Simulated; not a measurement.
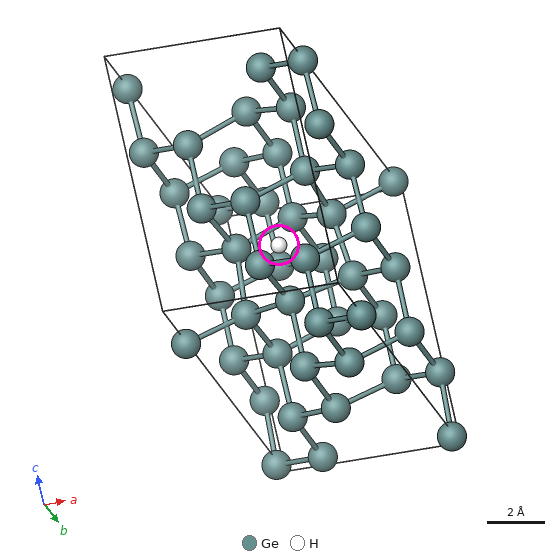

We look at a ball-and-stick model of the crystal from a general direction. The supercell is drawn as a box. The host is Ge, in a cell of 32 sites, and the cell is neutral. A ring marks the defect's site.

Q: How does this supercell depart from the perfect host?

A: An interstitial hydrogen atom. It has no bonds drawn to it.

The atoms were relaxed in the host's cell with DFT PBE, scalar-relativistic, plane waves, PAW.

The PBE relaxation behind this (33 atoms in its input) took 11 min on 4 threads of AMD EPYC (Zen 3), with a peak memory of 4.1 GiB. The machine was shared with other jobs. The program was a development build.
